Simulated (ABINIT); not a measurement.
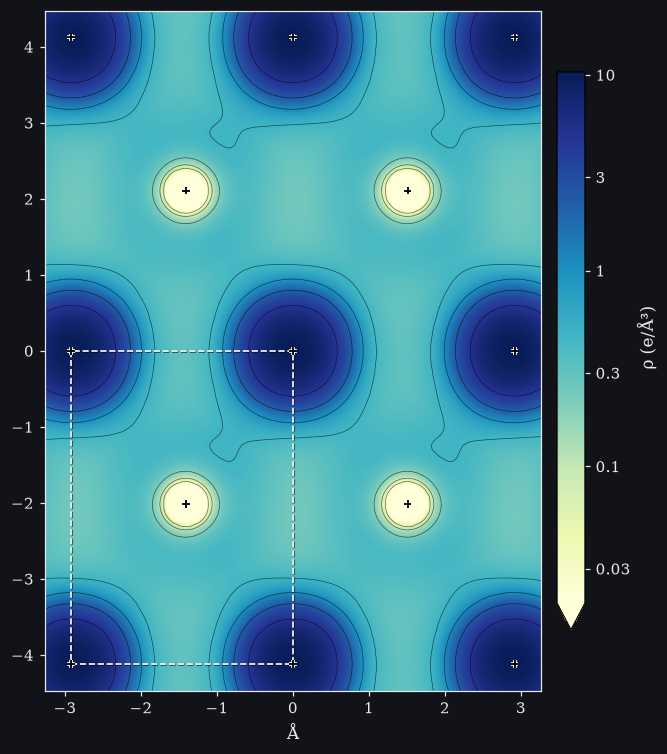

The valence electron density on a plane through atoms (crosses mark nuclei in the plane).

All numbers below come from Kohn-Sham DFT of a periodic cell, PBE, JTH PAW PBE v2.0 in ABINIT 10.8.3.

Candidates:
A. SiRu, a = 2.92 Å, b = 2.92 Å, c = 2.92 Å, α = 90.00°, β = 90.00°, γ = 90.00°. Space group P1; a cell that goes back to a database of computed crystals (as listed there, or changed since), not necessarily the ambient phase; not relaxed (largest force 0.5 eV/Å); computed pressure about 6 GPa in this cell.
B. P, a = 3.30 Å, b = 10.93 Å, c = 4.54 Å, α = 90.00°, β = 90.00°, γ = 90.00°. Space group Cmce; a cell that goes back to a database of computed crystals (as listed there, or changed since), not necessarily the ambient phase; not relaxed (largest force 0.3 eV/Å); computed pressure about 2 GPa in this cell.
C. Ti, a = 4.06 Å, b = 4.06 Å, c = 4.06 Å, α = 90.00°, β = 90.00°, γ = 90.00°. Space group Fm-3m; computed pressure about 4 GPa in this cell.

**Which system is this?**

Candidate A: SiRu on the (11̄0) plane of the standardised cell, which holds Ru and Si. Si–Ru (2.46 Å): ρ is about 0.51 e/Å³ halfway. Si–Ru (2.52 Å): the density is about 0.46 e/Å³ at the midpoint.

Cost: 3 timed runs behind this (PBE single point) took 5.1 to 85 s of wall time each, on one thread of various Arm Neoverse and Intel Xeon processors. Launch command: `abinit run.abi > log 2>&1`. The hosts were shared with other jobs, which can slow a run.
